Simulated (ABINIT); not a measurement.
# Ge (I4_1/amd) in ABINIT: settings compared

One crystal, Ge, is run at these levels: PBEsol, PBE; tasks: single point.

Everything below comes from runs of ABINIT 10.8.3 (patched build). Logs are shortened: lines on timing, memory, paths and dates and some standing lists are left out, and cuts for length are marked. The log counts tension as positive stress, the text compression.

**1. Starting point**

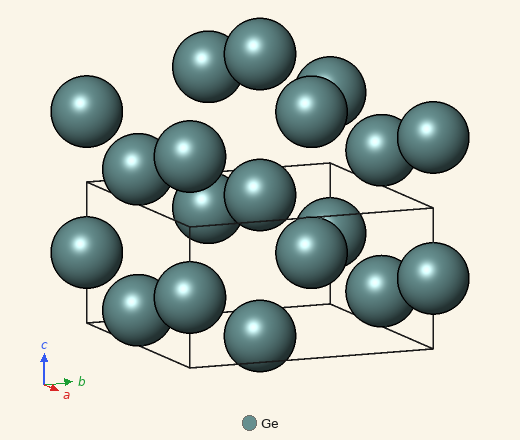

The structure, seen slightly off an axis (germanium teal).

This isn't the form of Ge at room conditions, which is diamond.

**2. Single point, PBEsol (atoms moved at random, drawn with an rms of 0.05 Å)**

run.abi

```
# Pseudopotentials
pp_dirpath "./"
pseudos "Ge.upf"

# Structure
acell 3*1.0 Angstrom
rprim
    -2.5744897190     2.5744897190     1.3974126432
     2.5744897190    -2.5744897190     1.3974126432
     2.5744897190     2.5744897190    -1.3974126432
ntypat 1
znucl 32
natom 2
typat 1 1
xred
     0.4789340000     0.4743510000    -0.0067190000
     0.2450430000     0.7425210000     0.5069130000
chkprim 0
chksymtnons 0
tolsym 1.0e-6

# Plane-wave basis
ecut 1061.244064 eV

# k points
kptopt 1
ngkpt 11 11 11
nshiftk 1
shiftk 0.0 0.0 0.0

# Exchange and correlation
ixc -116133

# Bands and occupations
nband 18
occopt 3
tsmear 0.05 eV

# SCF cycle
nstep 100
tolvrs 1.0e-10

# Output
iomode 3
prtwf 0
prteig 0
prtebands 0
prtden 1
prtvha 1
prtvclmb 1
prtpot 1
prtelf 1
```

Potentials or basis: PseudoDojo NC SR PBEsol v0.4.1 standard.

Run with:

```sh
abinit run.abi > log 2>&1
```

run.abo:

```text
.Version 10.8.3 of ABINIT
 Symmetries : space group P-1 (#  2); Bravais aP (primitive triclinic)
================================================================================
 Values of the parameters that define the memory need of the present run
     intxc =       0    ionmov =       0      iscf =       7    lmnmax =       6
     lnmax =       6     mgfft =      45  mpssoang =       3    mqgrid =    3001
     natom =       2  nloc_mem =       1    nspden =       1   nspinor =       1
    nsppol =       1      nsym =       2    n1xccc =    2501    ntypat =       1
    occopt =       3   xclevel =       2
       mpw =        2938          nfft =       91125          nkpt =         666
================================================================================
================================================================================

--------------------------------------------------------------------------------
------------- Echo of variables that govern the present computation ------------
--------------------------------------------------------------------------------
 -outvars: echo values of preprocessed input variables --------
            acell      1.8897261259E+00  1.8897261259E+00  1.8897261259E+00 Bohr
              amu      7.26100000E+01
          chkprim           0
      chksymtnons           0
             ecut      3.90000000E+01 Hartree
                       outvar_i_n : Printing only first  50 k-points.
              ixc     -116133
                       outvar_i_n : Printing only first  50 k-points.
         kptrlatt       11    0    0      0   11    0      0    0   11
          kptrlen      5.80959980E+01
            natom           2
            nband          18
            ngfft          45      45      45
             nkpt         666
            nstep         100
             nsym           2
           ntypat           1
                       prtocc : prtvol=0, do not print more k-points.
           occopt           3
        prtebands           0
           prteig           0
           prtelf           1
           prtpot           1
         prtvclmb           1
           prtvha           1
            prtwf           0
            rprim     -2.5744897190E+00  2.5744897190E+00  1.3974126432E+00
                       2.5744897190E+00 -2.5744897190E+00  1.3974126432E+00
                       2.5744897190E+00  2.5744897190E+00 -1.3974126432E+00
          spgroup           2
           tolsym      1.00000000E-06
           tolvrs      1.00000000E-10
           tsmear      1.83746611E-03 Hartree
            typat      1  1
                       outvars : Printing only first  50 k-points.
           xangst     -2.9096882804E-02 -5.4991100398E-03  1.3415217271E+00
                       2.5857943034E+00  2.4290310499E-02  6.7166778437E-01
            xcart     -5.4985139617E-02 -1.0391811911E-02  2.5351086562E+00
                       4.8864430513E+00  4.5902034356E-02  1.2692681600E+00
             xred      4.7893400000E-01  4.7435100000E-01 -6.7190000000E-03
                       2.4504300000E-01  7.4252100000E-01  5.0691300000E-01
            znucl       32.00000

================================================================================

 chkinp: Checking input parameters for consistency.

================================================================================
== DATASET  1 ==================================================================

--- !DatasetInfo
iteration_state: {dtset: 1, }
dimensions: {natom: 2, nkpt: 666, mband: 18, nsppol: 1, nspinor: 1, nspden: 1, mpw: 2938, }
cutoff_energies: {ecut:  39.0, pawecutdg:  -1.0, }
electrons: {nelect:   2.80000000E+01, charge:   0.00000000E+00, occopt:   3.00000000E+00, tsmear:   1.83746611E-03, }
meta: {optdriver: 0, ionmov: 0, optcell: 0, iscf: 7, paral_kgb: 0, }
...

 Real(R)+Recip(G) space primitive vectors, cartesian coordinates (Bohr,Bohr^-1):
 R(1)= -4.8650805  4.8650805  2.6407272  G(1)=  0.0000000  0.1027732  0.1893418
 R(2)=  4.8650805 -4.8650805  2.6407272  G(2)=  0.1027732  0.0000000  0.1893418
 R(3)=  4.8650805  4.8650805 -2.6407272  G(3)=  0.1027732  0.1027732  0.0000000
 Unit cell volume ucvol=  2.5001357E+02 bohr^3
 Angles (23,13,12)=  9.73769836E+01  9.73769836E+01  1.38005201E+02 degrees

 getcut: wavevector=  0.0000  0.0000  0.0000  ngfft=  45  45  45
         ecut(hartree)=     39.000   => boxcut(ratio)=   2.12438

--- Pseudopotential description ------------------------------------------------
- pspini: atom type   1  psp file is ./Ge.upf
12 -116133 2 -1 1560                          pspcod,pspxc,lmax,lloc,mmax
     nproj     2     2     2

   1.72858076E+03                                ecore*ucvol(ha*bohr**3)
--------------------------------------------------------------------------------

================================================================================

--- !BeginCycle
iteration_state: {dtset: 1, }
solver: {iscf: 7, nstep: 100, nline: 4, wfoptalg: 0, }
tolerances: {tolvrs: 1.00E-10, }
...

     iter   Etot(hartree)      deltaE(h)  residm     vres2
 ETOT  1  -177.08274876840    -1.771E+02 1.124E+00 5.648E+01
 ETOT  2  -178.38573765780    -1.303E+00 1.454E-01 4.138E+01
 ETOT  3  -178.39062763721    -4.890E-03 4.550E-02 5.213E+00
 ETOT  4  -178.39110596949    -4.783E-04 6.466E-03 1.050E+00
 ETOT  5  -178.39122629706    -1.203E-04 2.541E-03 1.913E-03
 ETOT  6  -178.39122651458    -2.175E-07 1.514E-03 1.147E-04
 ETOT  7  -178.39122652497    -1.040E-08 6.404E-04 2.783E-05
 ETOT  8  -178.39122652821    -3.236E-09 1.463E-03 1.278E-07
 ETOT  9  -178.39122652822    -1.003E-11 4.740E-04 7.229E-09
 ETOT 10  -178.39122652822    -2.899E-12 6.707E-04 3.909E-12

 At SCF step   10       vres2   =  3.91E-12 < tolvrs=  1.00E-10 =>converged.

 Compute ELF
--------------------------------------------------------------------------------

 Compute kinetic energy density

 Compute gradient of the electron density
 Electron Localization Function (ELF) [min:0;max:1]
)     Maximum=    6.3991E-01  at reduced coord.    0.3778    0.1111    0.7556
)     Minimum=    0.0000E+00  at reduced coord.    0.4889    0.4889    0.0000
   Integrated=    8.0805E+01

--------------------------------------------------------------------------------
 End of ELF section

 Cartesian components of stress tensor (hartree/bohr^3)
  sigma(1 1)= -9.08884517E-07  sigma(3 2)=  6.70240225E-06
  sigma(2 2)=  2.59236185E-05  sigma(3 1)= -1.06312380E-05
  sigma(3 3)=  2.75394954E-05  sigma(2 1)=  8.42877260E-07

--- !ResultsGS
iteration_state: {dtset: 1, }
comment   : Summary of ground state results
lattice_vectors:
- [ -4.8650805,   4.8650805,   2.6407272, ]
- [  4.8650805,  -4.8650805,   2.6407272, ]
- [  4.8650805,   4.8650805,  -2.6407272, ]
lattice_lengths: [   7.36963,    7.36963,    7.36963, ]
lattice_angles: [ 97.377,  97.377, 138.005, ] # degrees, (23, 13, 12)
lattice_volume:   2.5001357E+02
convergence: {deltae: -2.899E-12, res2:  3.909E-12, residm:  6.707E-04, diffor: null, }
etotal    :  -1.78391227E+02
entropy   :   0.00000000E+00
fermie    :   2.03085555E-01
cartesian_stress_tensor: # hartree/bohr^3
- [ -9.08884517E-07,   8.42877260E-07,  -1.06312380E-05, ]
- [  8.42877260E-07,   2.59236185E-05,   6.70240225E-06, ]
- [ -1.06312380E-05,   6.70240225E-06,   2.75394954E-05, ]
pressure_GPa:  -5.1540E-01
xred      :
- [  4.7893E-01,   4.7435E-01,  -6.7190E-03, Ge]
- [  2.4504E-01,   7.4252E-01,   5.0691E-01, Ge]
cartesian_forces: # hartree/bohr
- [  3.03404245E-03,   1.93789400E-03,   3.87878331E-04, ]
- [ -3.03404245E-03,  -1.93789400E-03,  -3.87878331E-04, ]
force_length_stats: {min:   3.62095240E-03, max:   3.62095240E-03, mean:   3.62095240E-03, }
...

 Integrated electronic density in atomic spheres:
 ------------------------------------------------
 Atom  Sphere_radius  Integrated_density
    1        2.00000         11.49014126
    2        2.00000         11.49110127
================================================================================

 ----iterations are completed or convergence reached----

 Mean square residual over all n,k,spin=   20.926E-08; max=  67.065E-05
 reduced coordinates (array xred) for    2 atoms
       0.478934000000      0.474351000000     -0.006719000000
       0.245043000000      0.742521000000      0.506913000000
 rms dE/dt=  1.4090E-02; max dE/dt=  2.3165E-02; dE/dt below (all hartree)
    1       0.004308569579     -0.006357131279     -0.023164590097
    2      -0.004308569579      0.006357131279      0.023164590097

 cartesian coordinates (angstrom) at end:
    1     -0.02909688280414    -0.00549911003978     1.34152172712257
    2      2.58579430335613     0.02429031049877     0.67166778436672

 cartesian forces (hartree/bohr) at end:
    1      0.00303404244599     0.00193789399632     0.00038787833054
    2     -0.00303404244599    -0.00193789399632    -0.00038787833054
 frms,max,avg= 2.0905578E-03 3.0340424E-03   0.000E+00  0.000E+00  0.000E+00 h/b

 cartesian forces (eV/Angstrom) at end:
    1      0.15601673548946     0.09965051590821     0.01994550569910
    2     -0.15601673548946    -0.09965051590821    -0.01994550569910
 frms,max,avg= 1.0750081E-01 1.5601674E-01   0.000E+00  0.000E+00  0.000E+00 e/A
 length scales=  1.889726125908  1.889726125908  1.889726125908 bohr
              =  1.000000000000  1.000000000000  1.000000000000 angstroms
 Fermi (or HOMO) energy (hartree) =   0.20309   Average Vxc (hartree)=  -0.42683
 Eigenvalues (hartree) for nkpt= 666  k points:
 kpt#   1, nband= 18, wtk=  0.00075, kpt=  0.0000  0.0000  0.0000 (reduced coord)
  -0.70720   -0.70547   -0.70448   -0.70430   -0.70060   -0.70034   -0.70030   -0.70012
  -0.69804   -0.69550   -0.28688    0.05298    0.11609    0.11733    0.32076    0.48081
   0.48343    0.50182
      occupation numbers for kpt#   1
   2.00000    2.00000    2.00000    2.00000    2.00000    2.00000    2.00000    2.00000
   2.00000    2.00000    2.00000    2.00000    2.00000    2.00000    0.00000    0.00000
   0.00000    0.00000
 prteigrs : prtvol=0 or 1, do not print more k-points.

--- !EnergyTerms
iteration_state     : {dtset: 1, }
comment             : Components of total free energy in Hartree
kinetic             :  1.34054250336360E+02
hartree             :  4.50702233916700E+01
xc                  : -4.31921610295336E+01
Ewald energy        : -1.12019213009264E+02
psp_core            :  6.91394767880614E+00
local_psp           : -1.14789603761731E+02
non_local_psp       : -9.44283847818764E+01
internal            : -1.78390941175569E+02
'-kT*entropy'       : -2.85352653551505E-04
total_energy        : -1.78391226528223E+02
total_energy_eV     : -4.85427256795376E+03
band_energy         : -1.40026937209910E+01
...

 Cartesian components of stress tensor (hartree/bohr^3)
  sigma(1 1)= -9.08884517E-07  sigma(3 2)=  6.70240225E-06
  sigma(2 2)=  2.59236185E-05  sigma(3 1)= -1.06312380E-05
  sigma(3 3)=  2.75394954E-05  sigma(2 1)=  8.42877260E-07

-Cartesian components of stress tensor (GPa)         [Pressure= -5.1540E-01 GPa]
- sigma(1 1)= -2.67403057E-02  sigma(3 2)=  1.97191482E-01
- sigma(2 2)=  7.62699188E-01  sigma(3 1)= -3.12781822E-01
- sigma(3 3)=  8.10239929E-01  sigma(2 1)=  2.47983051E-02

== END DATASET(S) ==============================================================
================================================================================

 -outvars: echo values of variables after computation  --------
            acell      1.8897261259E+00  1.8897261259E+00  1.8897261259E+00 Bohr
           etotal     -1.7839122653E+02
            fcart      3.0340424460E-03  1.9378939963E-03  3.8787833054E-04
                      -3.0340424460E-03 -1.9378939963E-03 -3.8787833054E-04
            rprim     -2.5744897190E+00  2.5744897190E+00  1.3974126432E+00
                       2.5744897190E+00 -2.5744897190E+00  1.3974126432E+00
                       2.5744897190E+00  2.5744897190E+00 -1.3974126432E+00
           strten     -9.0888451725E-07  2.5923618473E-05  2.7539495446E-05
                       6.7024022490E-06 -1.0631238032E-05  8.4287725960E-07
           xangst     -2.9096882804E-02 -5.4991100398E-03  1.3415217271E+00
                       2.5857943034E+00  2.4290310499E-02  6.7166778437E-01
             xred      4.7893400000E-01  4.7435100000E-01 -6.7190000000E-03
                       2.4504300000E-01  7.4252100000E-01  5.0691300000E-01
 Calculation completed.
```

It took 22 min on 1 thread of Arm Neoverse V1, shared host; peak memory 0.62 GiB.

Results:

```yaml
Free_energy: -4854.2726 eV
Pressure: -0.5 GPa
Largest_force: 0.186 eV/Å
Band_gap_on_the_k_mesh: none (metal or under the smearing width)
Valence_electrons_inside_the_program's_atomic_spheres: Ge 11.49 (radii [1.0584] Å)
```

Forces in eV/Å, atoms in the order of the input:
```
Ge   0.156  0.100  0.020
Ge  -0.156 -0.100 -0.020
```

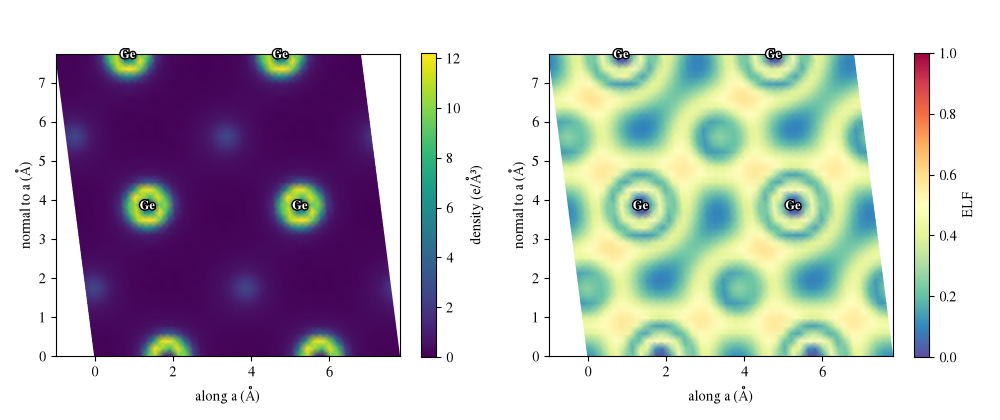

Density (left) and ELF (right) in the ac plane at y = 0.474 (fractional), which holds Ge. Only atoms in the plane are labelled. Both are smooth pseudo-fields of the valence electrons: close to the nuclei they are not physical.

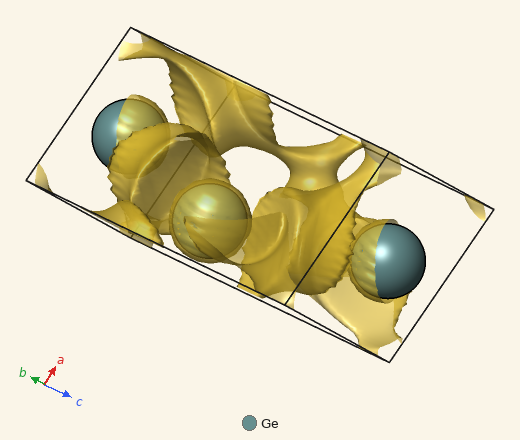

Surface of ELF = 0.46, just under the lower of the main maxima, in one cell; it is cut at the cell's faces.

ELF peaks at 0.64 on the Ge–Ge line, 1.3 Å from Ge; 0.52 beside Ge, off the lines to its neighbours, 0.5 Å from Ge; 0.52 in the shell around Ge, 0.5 Å from Ge.

(Continued in part 2 of 2.)
